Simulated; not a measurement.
```
CELL_PARAMETERS angstrom
3.23419 0.00000 0.00000
-1.61709 2.80089 0.00000
0.00000 0.00000 14.40178
ATOMIC_POSITIONS crystal
Sn 0.00000 0.00000 0.00000
Sn 0.66667 0.33333 0.33333
Sn 0.33333 0.66667 0.66667
O 0.66666 0.33333 0.06691
O 0.33333 0.66666 0.40025
O 0.00000 0.00000 0.73358
O 0.00000 0.00000 0.26642
O 0.66667 0.33333 0.59976
O 0.33333 0.66666 0.93309
```

Space group R-3m (the symbol depends on the tolerance); a cell that goes back to a database of computed crystals (as listed there, or changed since), not necessarily the ambient phase.

All numbers below come from DFT LDA, plane waves, PAW.

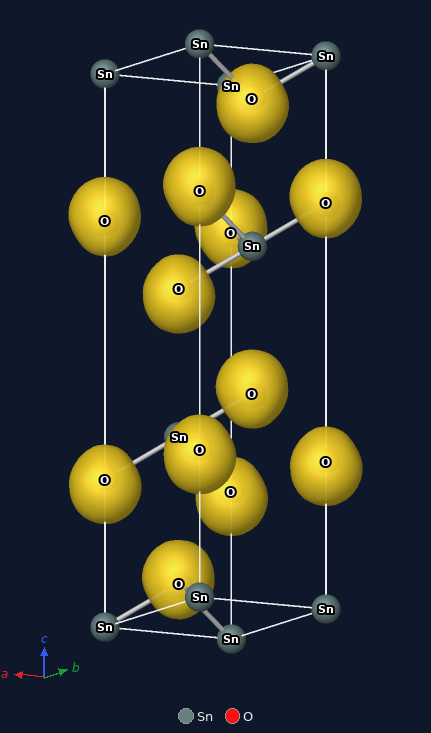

SnO$_{2}$. Isosurface of the electron localisation function at 0.65 (yellow), seen at an oblique angle. Only the valence region is drawn (cores and ρ < 0.01 e/Å³ removed). Sticks mark near contacts.

Core electrons are frozen (PAW), and the valence fields are smoothed inside the atomic spheres.

**Identify the bonds, lone pairs and shells in this picture.**

The surface consists of six regions wrapped around O (the valence shell of each), counted in one cell of 9 atoms. Regions shared between cells count once.

Values along some short contacts:
Sn–O (2.10 Å): the ELF peaks at about 0.80 in the valence shell of O, 0.6 Å from its nucleus, and is about 0.25 at the midpoint: no localised pair shows between them.

**Does the calculation give a band gap?**

It is gapped, with a Kohn–Sham gap of 1.9 eV on the k-point mesh, an upper bound to the gap of this method.

Time and hardware: the run behind this (3 atoms in its input) took 30 s of wall time on one thread of Arm Neoverse V1. The host was shared with other jobs. The program was a development build.
